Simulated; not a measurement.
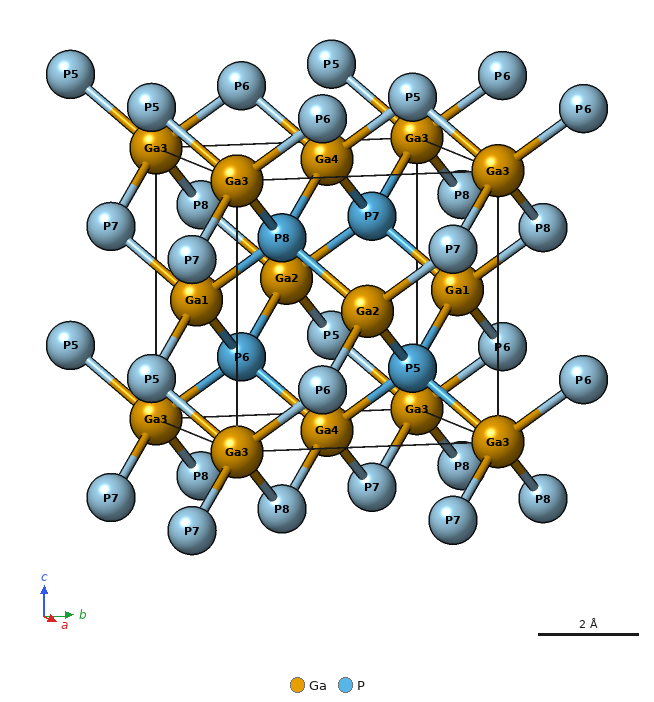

Figure 1. The input geometry of the first run (ball-and-stick view of the cell of the calculation, set on other vectors, seen slightly off an axis; neighbours outside the cell are drawn fainter; atoms are numbered from 1 in the order of the input). An atom can appear more than once, as a periodic image. Near neighbours in the periodic cell (some may lie outside the picture): Ga has 4 P at 2.38 Å; P has 4 Ga at 2.38 Å.

**Two runs on GaP**

System: GaP (F-43m, 8 atoms in the cell).
Method of the first run: DFT, PBE, dispersion d3bjatm, plane waves, PAW, no spin polarisation.

The structure derives from a Materials Project entry. Text and figures count atoms from 1; the logs count them from 0 in places.

### The input, the first run
```yaml
crystal:
  lattice:
    - [0.0, -5.5051169748, 0.0]
    - [0.0, 0.0, 5.5051169748]
    - [-5.5051169748, 0.0, 0.0]
  atoms:
    - { symbol: Ga, position: [0.0, 0.5, 0.5] }
    - { symbol: Ga, position: [0.5, 0.5, 1.0] }
    - { symbol: Ga, position: [0.0, 0.0, 0.0] }
    - { symbol: Ga, position: [0.5, 0.0, 0.5] }
    - { symbol: P, position: [0.25, 0.25, 0.25] }
    - { symbol: P, position: [0.75, 0.25, 0.75] }
    - { symbol: P, position: [0.25, 0.75, 0.75] }
    - { symbol: P, position: [0.75, 0.75, 0.25] }
basis:
  ecutwfc: 420
  xc_grid: 2
  precision: f64
kpoints:
  mp_grid: { grid: [3, 3, 3], shift: [0.0, 0.0, 0.0] }
hamiltonian:
  xc: pbe
  dispersion: d3bjatm
scf:
  occupations: { method: gaussian, width: 0.01 }
  eigensolver: { kind: davidson }
output:
  forces: true
  eigenvalues: true
  stress: true
```

Command:
```bash
dft run input.yaml --threads 4 --pin off --max-ram 8192MiB --backend cpu --events-out ev --progress --plain --runs-dir out
```

Hardware: 4 threads of Arm Neoverse V1, 16 GiB of memory available, shared host.

### Output, shortened to warnings, some set-up lines, iterations and results (the first run)
```
Basis set: ecut = 420 eV, 3239 PW (Γ), exchange–correlation on 80×80×80 points (8 copies of the dense FFT grid, shifted against one another)
Symmetry: 96 space group operations
k-points: 4 of 27 (time reversal used)
Initial density: superposition of atomic densities (neutral atoms: chi_scale 0, normalization atom), corrected by the library's trained network
[...]
SCF iter   1: F=—  HF=-18160.488545 eV  |F-HF|=—  |Δ(HF+E_count)|=         —  Δρ=1.00e-3  dr2=2.64e-3  ethr=1.77e-3  ⟨swp⟩=6.0  Hψ=756  notcnv=0
SCF iter   2: F=—  HF=-18160.489986 eV  |F-HF|=—  |Δ(HF+E_count)|=   1.44e-3  Δρ=5.49e-4  dr2=8.51e-4  ethr=3.67e-6  ⟨swp⟩=5.0  Hψ=557  notcnv=0  defer=13
SCF iter   3: F=—  HF=-18160.490362 eV  |F-HF|=—  |Δ(HF+E_count)|=   3.75e-4  Δρ=2.15e-4  dr2=7.19e-5  ethr=8.63e-8  ⟨swp⟩=3.8  Hψ=804  notcnv=0  defer=1
SCF iter   4: F=—  HF=-18160.490346 eV  |F-HF|=—  |Δ(HF+E_count)|=   1.54e-5  Δρ=9.18e-5  dr2=2.00e-5  ethr=6.98e-8  ⟨swp⟩=4.2  Hψ=542  notcnv=0
SCF iter   5: F=—  HF=-18160.490366 eV  |F-HF|=—  |Δ(HF+E_count)|=   2.02e-5  Δρ=2.40e-5  dr2=1.02e-6  ethr=1.94e-8  ⟨swp⟩=3.5  Hψ=455  notcnv=0
SCF iter   6: F=-18160.490369 eV  HF=-18160.490369 eV  |F-HF|=1.21e-7  |Δ(HF+E_count)|=   2.85e-6  Δρ=5.68e-6  dr2=3.97e-8  ethr=9.88e-10  ⟨swp⟩=4.0  Hψ=411  notcnv=0
SCF 1 converged in 6 iterations: F = -18160.490369 eV  dr2 = 3.97e-8
  Residual-converged pass: ⟨swp⟩=4.2  Hψ=487  notcnv=0  max |occ|·‖R‖ = 6.2e-6 eV (tolerance 6.7e-6 eV)  dr2=4.21e-8  dr2_onsite=7.47e-9  max |Δocc| = 0.0e0
SCF converged after 6 iterations
Free energy (F): -18160.490369 eV
Harris-Foulkes:  -18160.490369 eV  (|F-HF|=1.21e-7)
Internal energy: -18160.490369 eV  (E = F + TS)
E sigma→0 (E₀):  -18160.490369 eV
Fermi energy:    7.511648 eV
--- Per-component energies (eV) ---
  E_band       = -254.534829
  E_kinetic    = 741.831907
  E_local      = -8882.239375  (includes V_loc(G=0)·N_el)
  E_nonlocal   = 1835.523143
  E_hartree    = 4101.002943
  E_xc         = -521.245274
  E_vxc        = -473.653142  (∫ρ·V_xc dr)
  E_paw        = -10234.547987  (= ΣΔE_a)
  E_vpaw       = -1678.000278  (= ΣTr[D̂ρ^β])
  E_aug_tail   = -0.000345  (compensation charges beyond the density's cutoff)
  E_ewald      = -5198.488097
  E_disp       = -2.327285  (pairwise vdW)
  E_smearing   = -0.000000  (= −TS)
  E_closure    = 0.000000  (closes the sum)
  Σ components = -18160.490369   (vs F -18160.490369, Δ=0.00e0)
--- Forces (eV/Å), atoms counted from 1 ---
  atom   1  Ga     0.00000000    -0.00000000    -0.00000000
  atom   2  Ga     0.00000000    -0.00000000    -0.00000000
  atom   3  Ga     0.00000000    -0.00000000    -0.00000000
  atom   4  Ga     0.00000000    -0.00000000    -0.00000000
  atom   5  P     -0.00000000     0.00000000    -0.00000000
  atom   6  P     -0.00000000    -0.00000000    -0.00000000
  atom   7  P     -0.00000000     0.00000000    -0.00000000
  atom   8  P     -0.00000000    -0.00000000     0.00000000
  max |Σ_I F_I| component: 3.47e-16 eV/Å
--- Stress (GPa, compression-positive) ---
       -2.283185      -0.000000      -0.000000
        0.000000      -2.283185       0.000000
        0.000000       0.000000      -2.283185
  P = ⅓ Tr σ = -2.2832 GPa (-22.832 kbar)
```

The input of the second run differs as follows (lines with − go, lines with + come):
```diff
-  precision: f64
-  dispersion: d3bjatm
-  eigensolver: { kind: davidson }
+  write_density: true
+  write_potential: true
+  elf: true
+  volumetric_format: npy
```

What does this change do to the results?

The total energies belong to different models, so their difference says nothing on which is more stable or more accurate. The pressure goes from −2.28 to 0.05 GPa. The dispersion correction adds attraction between all atoms, which pulls the cell inwards and lowers the pressure. The SCF takes 7 iterations against 6.

### Output, shortened to warnings, some set-up lines, iterations and results (the second run)
```
Basis set: ecut = 420 eV, 3239 PW (Γ), exchange–correlation on 80×80×80 points (8 copies of the dense FFT grid, shifted against one another)
Symmetry: 96 space group operations
k-points: 4 of 27 (time reversal used)
Initial density: superposition of atomic densities (neutral atoms: chi_scale 0, normalization atom), corrected by the library's trained network
[...]
SCF iter   1: F=—  HF=-18158.170031 eV  |F-HF|=—  |Δ(HF+E_count)|=         —  Δρ=1.20e-3  dr2=3.35e-3  ethr=1.77e-3  ⟨swp⟩=9.2  Hψ=759  notcnv=0
SCF iter   2: F=—  HF=-18158.163012 eV  |F-HF|=—  |Δ(HF+E_count)|=   7.02e-3  Δρ=8.34e-4  dr2=1.19e-3  ethr=4.66e-6  ⟨swp⟩=3.0  Hψ=407  notcnv=0  defer=12
SCF iter   3: F=—  HF=-18158.162870 eV  |F-HF|=—  |Δ(HF+E_count)|=   1.42e-4  Δρ=3.82e-4  dr2=4.09e-4  ethr=1.65e-6  ⟨swp⟩=2.0  Hψ=328  notcnv=0  defer=12
SCF iter   4: F=—  HF=-18158.163069 eV  |F-HF|=—  |Δ(HF+E_count)|=   1.99e-4  Δρ=1.60e-4  dr2=6.95e-5  ethr=5.69e-7  ⟨swp⟩=2.0  Hψ=245  notcnv=0  defer=12
SCF iter   5: F=—  HF=-18158.163078 eV  |F-HF|=—  |Δ(HF+E_count)|=   8.31e-6  Δρ=9.18e-5  dr2=8.63e-6  ethr=9.65e-8  ⟨swp⟩=2.0  Hψ=228  notcnv=0  defer=12
SCF iter   6: F=—  HF=-18158.163084 eV  |F-HF|=—  |Δ(HF+E_count)|=   6.76e-6  Δρ=1.10e-5  dr2=1.07e-7  ethr=1.20e-8  ⟨swp⟩=2.0  Hψ=308  notcnv=0  defer=12
SCF iter   7: F=-18158.163084 eV  HF=-18158.163084 eV  |F-HF|=1.10e-8  |Δ(HF+E_count)|=   1.14e-7  Δρ=1.66e-6  dr2=2.82e-9  ethr=1.39e-10  ⟨swp⟩=14.2  Hψ=1271  notcnv=0
SCF 1 converged in 7 iterations: F = -18158.163084 eV  dr2 = 2.82e-9
SCF converged after 7 iterations
Free energy (F): -18158.163084 eV
Harris-Foulkes:  -18158.163084 eV  (|F-HF|=1.10e-8)
Internal energy: -18158.163084 eV  (E = F + TS)
E sigma→0 (E₀):  -18158.163084 eV
Fermi energy:    7.511596 eV
--- Per-component energies (eV) ---
  E_band       = -254.539789
  E_kinetic    = 741.831470
  E_local      = -8882.241267  (includes V_loc(G=0)·N_el)
  E_nonlocal   = 1835.522841
  E_hartree    = 4101.004752
  E_xc         = -521.244999
  E_vxc        = -473.652796  (∫ρ·V_xc dr)
  E_paw        = -10234.547439  (= ΣΔE_a)
  E_vpaw       = -1678.010403  (= ΣTr[D̂ρ^β])
  E_aug_tail   = -0.000345  (compensation charges beyond the density's cutoff)
  E_ewald      = -5198.488097
  E_smearing   = -0.000000  (= −TS)
  E_closure    = 0.000000  (closes the sum)
  Σ components = -18158.163084   (vs F -18158.163084, Δ=0.00e0)
--- Forces (eV/Å), atoms counted from 1 ---
  atom   1  Ga     0.00000000    -0.00000000     0.00000000
  atom   2  Ga     0.00000000    -0.00000000    -0.00000000
  atom   3  Ga     0.00000000    -0.00000000    -0.00000000
  atom   4  Ga     0.00000000    -0.00000000    -0.00000000
  atom   5  P     -0.00000000     0.00000000    -0.00000000
  atom   6  P     -0.00000000     0.00000000     0.00000000
  atom   7  P     -0.00000000    -0.00000000     0.00000000
  atom   8  P     -0.00000000    -0.00000000     0.00000000
  max |Σ_I F_I| component: 3.35e-16 eV/Å
--- Stress (GPa, compression-positive) ---
        0.052529       0.000000      -0.000000
       -0.000000       0.052529       0.000000
        0.000000       0.000000       0.052529
  P = ⅓ Tr σ = 0.0525 GPa (0.525 kbar)
```

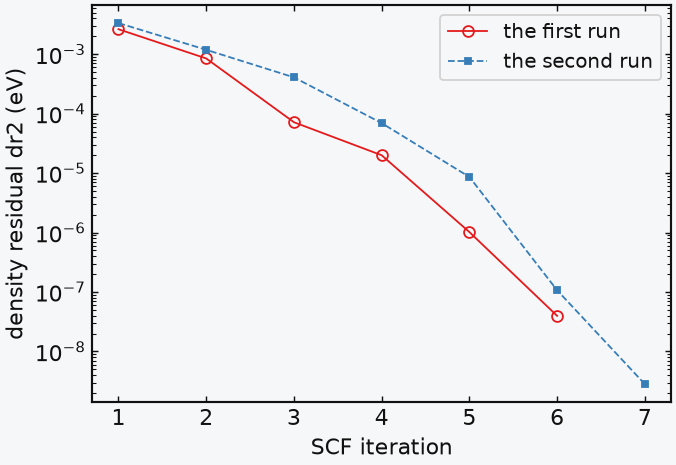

Figure 2. Convergence of the two runs: density residual dr2 against the SCF iteration. The first run takes 6 iterations in all, and the second run takes 7.

### The two runs side by side

```tsv
quantity	the first run	the second run
outcome	converged	converged
free energy per atom (eV)	−2270.0613	−2269.7704
gap on the mesh (eV)	1.58	1.58
pressure (GPa)	−2.28	0.05
largest force (eV/Å)	0.000	0.000
SCF iterations	6	7
irreducible k-points	4	4
plane waves at Γ	3239	3239
wall time (shared host)	1.7 s	1.4 s
```
